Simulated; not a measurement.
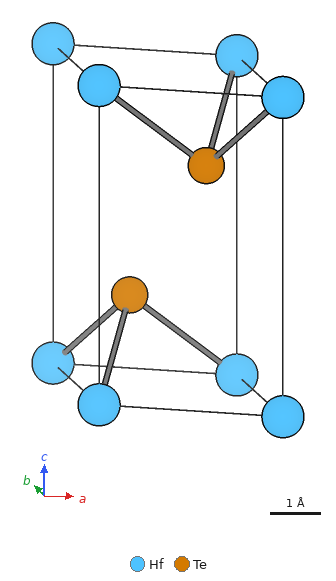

Lattice vibrations of crystalline HfTe2, space group P-3m1 (No. 164), at the zone centre. The picture is a ball-and-stick view of the cell of the calculation, seen slightly off an axis.

Method: DFT PBEsol, scalar-relativistic, plane waves, PAW. Settings: plane-wave cutoff 420 eV; k-point mesh 12 × 12 × 6; occupations fermi dirac; smearing width 0.15 eV; no spin polarisation.

The frequencies depend somewhat on the k-mesh and the smearing.

> List the optical modes.

The calculation's cell holds 3 atoms, so there are 6 optical modes, in 4 levels. The optical modes span E_g + E_u + A₁g + A₂u. No level is unstable.

```
level  symmetry  frequency (cm⁻¹)         activity
    1       E_g               103     Raman-active
    2       E_u               108  infrared-active
    3       A₁g               146     Raman-active
    4       A₂u               182  infrared-active
```

In this calculation the crystal has no gap, so free carriers would screen its infrared response.

The displacement patterns (one member of each degenerate set):

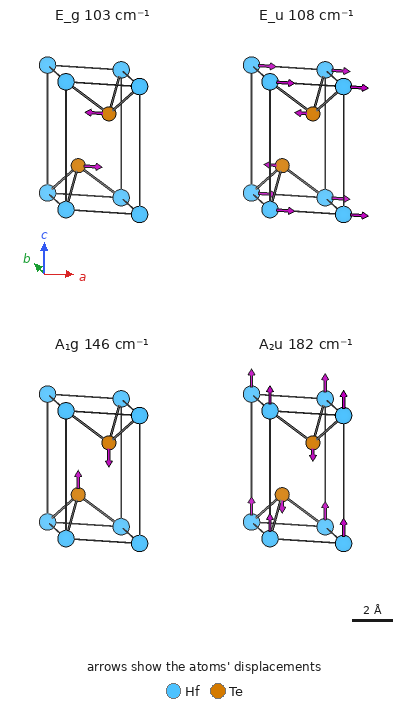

Timing: the PBEsol phonon run behind this took 5.5 min of wall time on one thread of Arm Neoverse V2, with a peak memory of 2.4 GiB. Command: `dft run input.yaml --threads 1 --pin off --max-ram 4096MiB --backend cpu --events-out ev --progress --plain --runs-dir out`. The host was shared with other jobs. The program was a development build.
